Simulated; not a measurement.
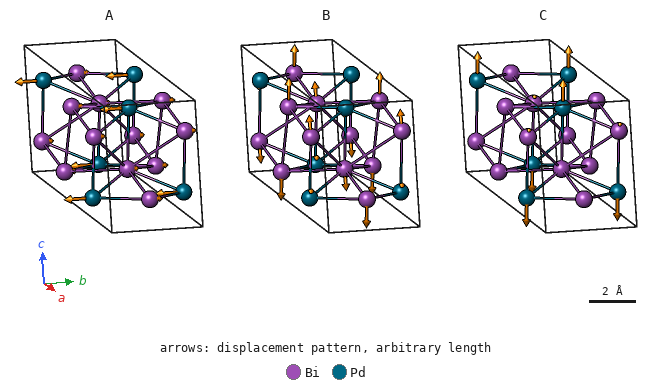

Modes of a crystal of Bi2Pd, space group C2/m (No. 12), at the zone centre. Displacements are drawn as orange arrows; their common scale and sign are arbitrary. A ball-and-stick model of the conventional cell (2 times the calculation's cell), seen slightly off an axis. Lengths and directions refer to the drawn axes.

Computed with DFT LDA, scalar-relativistic, plane waves, PAW.

The frequencies depend somewhat on the k-mesh and the smearing.

**Give the symmetry species and the selection rules of each.**

A is A_u, infrared-active by symmetry (135 cm⁻¹). B is A_g, Raman-active by symmetry (91 cm⁻¹). C is A_g, Raman-active by symmetry (148 cm⁻¹). The crystal has a centre of inversion, so no mode is both. In a metal the free carriers screen the infrared response.

Cost: the LDA phonon run behind this took 33 min on 2 threads of Intel Xeon at 2.5 GHz (Skylake/Cascade Lake), with a peak memory of 4.3 GiB. The host was shared with other jobs. The program was a development build.
